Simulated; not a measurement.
# YGa2: energies, forces and stress near the listed structure

Aim: see how energy, forces, stress and gap of YGa2 answer to further strains and shifts, swapped elements. Nothing is relaxed unless a step says so.

Program: an electronic-structure code. Level of theory: DFT PBE, scalar-relativistic, plane waves, PAW. These are calculated values, not measurements.

1 further run of the same task is left out (set aside as unsound or not needed).

## Step 1: The starting structure

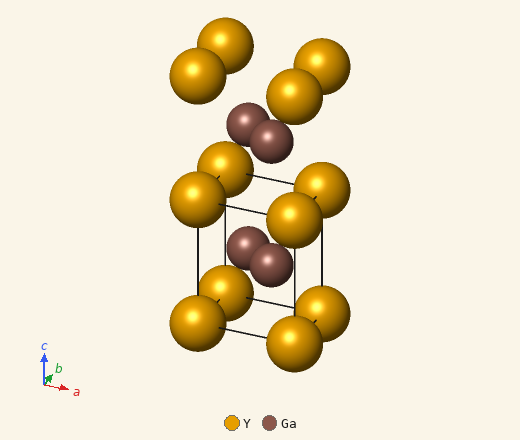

Start, viewed slightly off an axis; yttrium amber, gallium brown. 1×1×2 cells are drawn. Atoms on the faces are drawn again on the opposite ones.

As a file:

```
CELL_PARAMETERS angstrom
4.21100 0.00000 0.00000
-2.10550 3.64683 0.00000
0.00000 0.00000 4.11200
ATOMIC_POSITIONS crystal
Y 0.00000 0.00000 0.00000
Ga 0.33333 0.66667 0.50000
Ga 0.66667 0.33333 0.50000
```

The structure comes from the Crystallography Open Database.

## Step 2: One element swapped, cell strained: Ga → B, first probe

The change: B takes all sites of Ga, and lengths are scaled by 0.895 as a first guess of the size; strain xx, yy, zz, yz, xz, xy = +4.8, +4.8, +4.8, +0.0, +0.0, +0.0 %.

The input, input.yaml:

```yaml
crystal:
  lattice:
    - [3.9482750453, 0.0, 0.0]
    - [-1.9741375227, 3.4193064904, 0.0]
    - [0.0, 0.0, 3.8554528506]
  atoms:
    - { symbol: "Y", position: [0.0, 0.0, 0.0] }
    - { symbol: B, position: [0.3333333333, 0.6666666667, 0.5] }
    - { symbol: B, position: [0.6666666667, 0.3333333333, 0.5] }
basis:
  ecutwfc: 420
kpoints:
  mp_grid: { grid: [6, 6, 6] }
hamiltonian:
  xc: pbe
scf:
  occupations: { method: gaussian, width: 0.1 }
output:
  forces: true
  stress: true
  eigenvalues: true
```

Command:

```console
$ dft run input.yaml --threads 1 --pin off --max-ram 1331MiB --backend cpu --events-out ev --progress --plain --runs-dir out
```

Standard output, cut to the lines that bear on the results:

```text
[...]
SCF converged after 6 iterations
Free energy (F): -4159.720256 eV
[...]
E sigma→0 (E₀):  -4159.717840 eV
Entropy (-TS):   -0.004833 eV (-1.611 meV/atom)
Fermi energy:    7.972415 eV
[...]
--- Forces (eV/Å), atoms counted from 1 ---
  atom   1  Y      0.00000000    -0.00000000     0.00000000
  atom   2  B     -0.00000000    -0.00000000     0.00000000
  atom   3  B      0.00000000     0.00000000     0.00000000
[...]
--- Stress (GPa, compression-positive) ---
      -37.138841       0.000000       0.000000
       -0.000000     -37.138841       0.000000
        0.000000       0.000000     -10.967277
  P = ⅓ Tr σ = -28.4150 GPa (-284.150 kbar)
--- Band table (eV; the first three rows and the last of 28) ---
  k-point 0: bands = ["-34.4965", "-14.4431", "-14.3488", "-14.3488", "-1.2958", "6.6212", "6.6212", "7.5449", "8.1545", "8.5128", "11.5363", "11.5363", "11.9315"]
[...]
```

It took 1.1 s on 1 thread of an Arm CPU, shared host; peak memory 0.29 GiB.

## Step 3: One element swapped, cell strained: Ga → B

input.yaml: that of step 2 with these lines changed.

```diff
@@ -12,3 +12,3 @@
 kpoints:
-  mp_grid: { grid: [6, 6, 6] }
+  mp_grid: { grid: [12, 12, 12] }
 hamiltonian:
```

Command:

```console
$ dft run input.yaml --threads 1 --pin off --max-ram 1331MiB --backend cpu --events-out ev --progress --plain --runs-dir out
```

Standard output, cut to the lines that bear on the results:

```text
Warning: RAYON_NUM_THREADS=1 ignored (pool sized by the plan → 1); use --threads N
[...]
Pseudopotentials: kind: paw
Pseudopotential: Y, paw, valence charge 11, recommended cutoff 420 eV (normal), Y.paw
Pseudopotential: B, paw, valence charge 3, recommended cutoff 420 eV (normal), B.paw
Functional definition: PBE
[...]
Crystal: 3 atoms, lattice volume = 52.050 Å³
Basis set: ecut = 420 eV, 1033 PW (Γ), exchange–correlation on 54×54×54 points (8 copies of the dense FFT grid, shifted against one another)
Bands: 13, of which v1, the nominal top of the filled ones, is band 9 counted from 1 (8 counted from 0)
Symmetry: 24 space group operations
Space group: P6/mmm (ITA 191), of the structure as read, at distance tolerance 3.7e-5 Å
k-points: 133 of 1728
[...]
SCF iter   1: F=—  HF=-4159.724142 eV  |F-HF|=—  |Δ(HF+E_count)|=         —  Δρ=2.33e-3  dr2=4.06e-3  ethr=1.77e-3  ⟨swp⟩=4.3  Hψ=8202  notcnv=0
[...]
the search or the solves at the SCF's close seem to have found levels that the self-consistency loop had missed (the run counts 1). By its estimate they hold under 1e-12 electrons; where the run keeps them, the occupations were computed again with them
[...]
SCF converged after 6 iterations
Free energy (F): -4159.723591 eV
[...]
E sigma→0 (E₀):  -4159.720868 eV
Entropy (-TS):   -0.005447 eV (-1.816 meV/atom)
Fermi energy:    7.954220 eV
[...]
--- Forces (eV/Å), atoms counted from 1 ---
  atom   1  Y     -0.00000000    -0.00000000     0.00000000
  atom   2  B     -0.00000000    -0.00000000     0.00000000
  atom   3  B      0.00000000     0.00000000     0.00000000
[...]
--- Stress (GPa, compression-positive) ---
      -37.506063      -0.000000       0.000000
        0.000000     -37.506063       0.000000
        0.000000       0.000000     -10.368360
  P = ⅓ Tr σ = -28.4602 GPa (-284.602 kbar)
--- Band table (eV; the first three rows and the last of 133) ---
  k-point 0: bands = ["-34.4980", "-14.4520", "-14.3464", "-14.3464", "-1.2980", "6.6205", "6.6205", "7.5506", "8.1564", "8.5174", "11.5267", "11.5267", "11.9260"]
[...]
```

Run time: 5.4 s. Hardware: 1 thread of an Arm CPU, shared host; peak memory 0.36 GiB.

## Step 4: Changed: ecutwfc 500 eV, hubbard.sites [{species: Y, l: d, u_eff: 8.0}], hubbard.double_counting fll, mixing.algorithm anderson, mixing.beta 0.5, mixing.ndim 4

input.yaml: that of step 3 with these lines changed.

```diff
@@ -10,3 +10,3 @@
 basis:
-  ecutwfc: 420
+  ecutwfc: "500 eV"
 kpoints:
@@ -15,7 +15,9 @@
   xc: pbe
+  hubbard: { sites: [{ species: "Y", l: d, u_eff: 8.0 }], double_counting: fll }
 scf:
   occupations: { method: gaussian, width: 0.1 }
+  mixing: { algorithm: anderson, beta: 0.5, ndim: 4 }
 output:
   forces: true
+  eigenvalues: true
   stress: true
-  eigenvalues: true
```

Command:

```console
$ dft run input.yaml --threads 1 --pin off --max-ram 1331MiB --backend cpu --events-out ev --progress --plain --runs-dir out
```

Standard output, cut to the lines that bear on the results:

```text
Warning: RAYON_NUM_THREADS=1 ignored (pool sized by the plan → 1); use --threads N
Y: projections on atomic orbitals take those of the free atom [Ar 3d10] 4s2 4p6 4d1 5s2, of charge +0.00 (hamiltonian.pseudopotentials.projection_atoms); the dataset's partial waves leave at most 3.7e-6 of an orbital's norm unspanned inside its sphere
B: projections on atomic orbitals take those of the free atom [He] 2s2 2p1, of charge +0.00 (hamiltonian.pseudopotentials.projection_atoms); the dataset's partial waves leave at most 3.0e-9 of an orbital's norm unspanned inside its sphere
[...]
[... 4 set-up lines as earlier in the session ...]
[...]
Crystal: 3 atoms, lattice volume = 52.050 Å³
[...]
Stability not checked: this state was not tested for a lower state beside it, because the mixer in use, unlike msr1, does not test its closes by its own steps (another_mixer; see scf.mixing.algorithm and scf.lower_state_search)
Free energy (F): -4154.501610 eV
[...]
E sigma→0 (E₀):  -4154.498958 eV
Entropy (-TS):   -0.005303 eV (-1.768 meV/atom)
Fermi energy:    9.547811 eV
[...]
--- Forces (eV/Å), atoms counted from 1 ---
  atom   1  Y      0.00000000    -0.00000000     0.00000000
  atom   2  B     -0.00000000    -0.00000000     0.00000000
  atom   3  B      0.00000000     0.00000000     0.00000000
[...]
--- Stress (GPa, compression-positive) ---
      -30.909987      -0.000000       0.000000
       -0.000000     -30.909987       0.000000
        0.000000       0.000000       0.706773
  P = ⅓ Tr σ = -20.3711 GPa (-203.711 kbar)
--- Band table (eV; the first three rows and the last of 133) ---
  k-point 0: bands = ["-35.7587", "-15.6152", "-15.5085", "-15.5085", "-0.8328", "7.7750", "7.7750", "7.9951", "9.1620", "10.8577", "11.9708", "11.9708", "13.7369"]
[...]
Occupation matrices written to <dir>
```

Wall time 9.9 s (1 thread of an Arm CPU, shared host); peak memory 0.48 GiB.

```tsv
run	ending	energy change	pressure (GPa)	gap (eV)	force (eV/Å)	cycles	time
step 3	converged	0	-28.5	0.00	0.00	6	5.4 s
variant	converged	+1.74 eV/atom (U changed: no physical gain or loss)	-20.4	0.00	0.00	10	9.9 s
```

Changing the cutoff, Hubbard U and mixing moves the energy by +1.74 eV/atom, and the pressure goes from -28.5 to -20.4 GPa. The U term adds an energy of its own, so the shift says nothing about which run is better. Cost: 10 SCF cycles against 6, 9.9 s against 5.4 s.

## Step 5: A distortion of lower symmetry

Against the listed cell: strain xx, yy, zz, yz, xz, xy = +4.7, +4.4, +1.6, -1.7, +1.0, +0.3 %; atoms moved by 0.10 Å root mean square, at most 0.13 Å.

The input, input.yaml:

```yaml
crystal:
  lattice:
    - [4.4109369304, 0.0124224462, 0.0413098974]
    - [-2.1947103112, 3.8013365166, -0.0826510903]
    - [0.04033872, -0.069904, 4.17688736]
  atoms:
    - { symbol: "Y", position: [-0.0345722344, -0.0172861172, 0.0] }
    - { symbol: Ga, position: [0.3354062208, 0.6677031104, 0.5] }
    - { symbol: Ga, position: [0.6991660137, 0.3495830068, 0.5] }
basis:
  ecutwfc: 420
kpoints:
  mp_grid: { grid: [10, 10, 10] }
hamiltonian:
  xc: pbe
scf:
  occupations: { method: gaussian, width: 0.1 }
output:
  forces: true
  stress: true
  eigenvalues: true
```

Command:

```console
$ dft run input.yaml --threads 1 --pin off --max-ram 1331MiB --backend cpu --events-out ev --progress --plain --runs-dir out
```

Standard output:

```text
Warning: 1 symmetry operations that the atoms keep within the bar at which the run's group was sought (crystal.symmetry.tolerance 1.0e-5, or twice it) were not taken beside the 1 unitary ones that the detection took (of a slab, those that keep its plane). If the more symmetric cell is meant, write the vectors of crystal.lattice to more decimals, or, with the positions in fractional coordinates, give it by lengths and angles (which lays the cell in the standard orientation, to which the deck's other Cartesian keys then refer), with the lengths that are meant to be equal typed equal, the angles likewise, and each angle that the symmetry fixes typed at its exact value (of a frozen-density pass: in the run whose state it reads). The detection then takes those 1 too, where the atoms keep them as a group. The lattice (crystal.lattice as typed, or as saved on a frozen-density pass laid at its state's geometry) misses each of them by more than the tolerance, the farthest off changing a squared length by the fraction 1.8e-5. The run does not impose them: its cell is that one, or, where this deck is also told that its lattice was moved onto its group, that cell laid onto the operations that were taken. If the cell is strained on purpose, what lies past the tolerance is rightly left out.
Warning: RAYON_NUM_THREADS=1 ignored (pool sized by the plan → 1); use --threads N
Engine: dft, aarch64-unknown-linux-gnu
[... 2 set-up lines as earlier in the session ...]
Pseudopotential: Ga, paw, valence charge 13, recommended cutoff 420 eV (normal), Ga.paw
[... 1 set-up line as earlier in the session ...]
  parameter kappa = 0.804
  parameter beta = 0.06672455060314922
  exchange = pbe_x(kappa = kappa, mu = beta*pi^2/3)
  correlation = pbe_c(beta = beta)
Crystal: 3 atoms, lattice volume = 70.124 Å³
Basis set: ecut = 420 eV, 1377 PW (Γ), exchange–correlation on 60×60×60 points (8 copies of the dense FFT grid, shifted against one another)
Bands: 23, of which v1, the nominal top of the filled ones, is band 19 counted from 1 (18 counted from 0)
Symmetry: 1 space group operations
Space group: P1 (ITA 1), of the structure as read, at distance tolerance 4.1e-5 Å
k-points: 504 of 1000 (time reversal used)
Non-local potential: Y, projectors of the file, l = 0: 3, l = 1: 2, l = 2: 2, l = 3: 1
Non-local potential: Ga, projectors of the file, l = 0: 2, l = 1: 2, l = 2: 3, l = 3: 1
PAW form: soft (Blöchl's): semilocal exchange-correlation on the pseudo side does not see the compensation charge
PAW one-centre angular grid: Y, 590 points (default); XC on 64 Gauss nodes
PAW one-centre angular grid: Ga, 590 points (default); XC on 64 Gauss nodes
Initial density: superposition of atomic densities (neutral atoms: chi_scale 0, normalization atom), corrected by the library's trained network
Initial wavefunctions: pseudopotential atomic-orbital guess
Functional: x = pbe(κ = 0.804, μ = 0.2195149727645171), c = pbe(β = 0.06672455060314922)
SCF iter   1: F=—  HF=-11416.434539 eV  |F-HF|=—  |Δ(HF+E_count)|=         —  Δρ=2.11e-3  dr2=6.70e-3  ethr=1.77e-3  ⟨swp⟩=5.8  Hψ=47575  notcnv=0
preconditioner: auto → Kerker (q_TF=auto, 2.453 Å⁻¹)  [metal: Δε(μ)=0.005 eV  Ē_g=15.608 eV  σ=0.100 eV  W_gap=0.03  n_scr=20 (ndim 8)  ℏωp=26.2 eV  f_vac=0.000  D(μ)=1.87/eV (n_scr^D=12)]
SCF iter   2: F=—  HF=-11416.432360 eV  |F-HF|=—  |Δ(HF+E_count)|=   2.18e-3  Δρ=1.39e-3  dr2=2.94e-3  ethr=1.81e-5  ⟨swp⟩=1.5  Hψ=16646  notcnv=0
SCF iter   3: F=—  HF=-11416.431790 eV  |F-HF|=—  |Δ(HF+E_count)|=   5.70e-4  Δρ=6.57e-4  dr2=2.93e-4  ethr=7.94e-6  ⟨swp⟩=2.0  Hψ=18832  notcnv=0
SCF iter   4: F=—  HF=-11416.431575 eV  |F-HF|=—  |Δ(HF+E_count)|=   2.15e-4  Δρ=2.10e-4  dr2=4.77e-5  ethr=7.92e-7  ⟨swp⟩=2.0  Hψ=18850  notcnv=0
SCF iter   5: F=—  HF=-11416.431570 eV  |F-HF|=—  |Δ(HF+E_count)|=   5.58e-6  Δρ=9.26e-5  dr2=9.57e-6  ethr=1.29e-7  ⟨swp⟩=2.0  Hψ=13710  notcnv=0
SCF iter   6: F=—  HF=-11416.431569 eV  |F-HF|=—  |Δ(HF+E_count)|=   3.06e-7  Δρ=2.50e-5  dr2=3.91e-7  ethr=2.59e-8  ⟨swp⟩=2.0  Hψ=17978  notcnv=0
SCF iter   7: F=—  HF=-11416.431569 eV  |F-HF|=—  |Δ(HF+E_count)|=   6.40e-8  Δρ=1.19e-5  dr2=6.55e-8  ethr=2.70e-10  ⟨swp⟩=5.4  Hψ=49377  notcnv=0
Error: SIGTERM received: cancelled by the caller after 7 completed SCF iterations
```

It took 62 s on 1 thread of an Arm CPU, shared host.

It was stopped at the time limit.

## Step 6: Summary of results

| step | case | energy (meV/atom) | pressure (GPa) | largest force (eV/Å) | gap on the mesh (eV) |
| --- | --- | --- | --- | --- | --- |
| 3 | one element swapped, cell strained: Ga → B | n/a | -28.5 | 0.00 | 0.00 |
| 5 | a distortion of lower symmetry | timeout |  |  |  |

Other atoms or functionals have another zero of energy (n/a). A gap of 0.00 means none on the mesh at this level.
